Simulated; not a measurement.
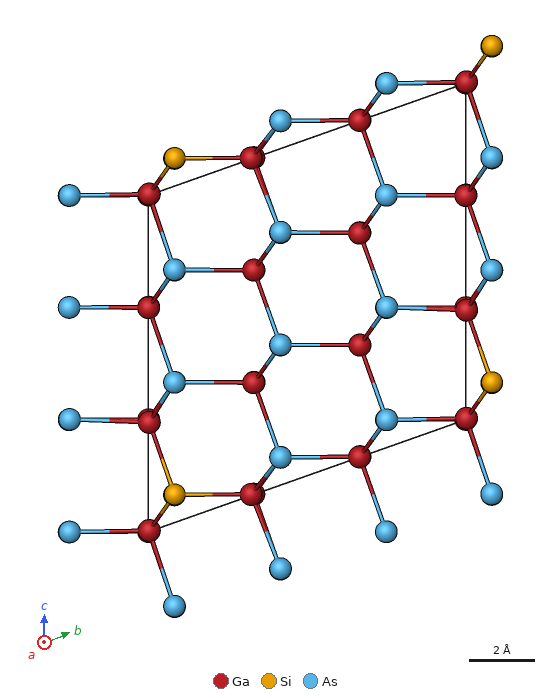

The figure gives a ball-and-stick picture of the atoms, viewed along the a axis. The frame is the simulation cell; atoms at its boundary are shown with their periodic copies. Some neighbours outside the box are added.

Cell constants: a = 11.993 Å, b = 11.993 Å, c = 11.993 Å, α = 60.00°, β = 60.00°, γ = 60.00°.

The composition is Ga27SiAs26.

Question: What kind of lattice is this?

Answer: Face-centred cubic.

Question: To which atoms is each As bonded?

Answer: Four Ga in a tetrahedral arrangement at about 2.4 Å.

Question: What surrounds each Si atom?

Answer: Four Ga in a tetrahedral arrangement at about 2.4 Å.

Question: Describe the connectivity.

Answer: The bonds build a three-dimensional framework.

Provenance: a structure as deposited in the Crystallography Open Database, repeated into a supercell with a point defect put in. The atoms were relaxed in a fixed cell with the program, DFT, PBE, plane-wave PAW, scalar-relativistic, frozen cores.

The run behind this (54 atoms in its input) needed 79 s on 4 threads of AMD EPYC 9R45 (Zen 5), with a peak memory of 5.5 GiB. The command was `dft run input.yaml --threads 4 --pin off --max-ram 8192MiB --backend cpu --events-out ev --progress --plain --runs-dir out`. The host was shared with other jobs. The program was a development build.
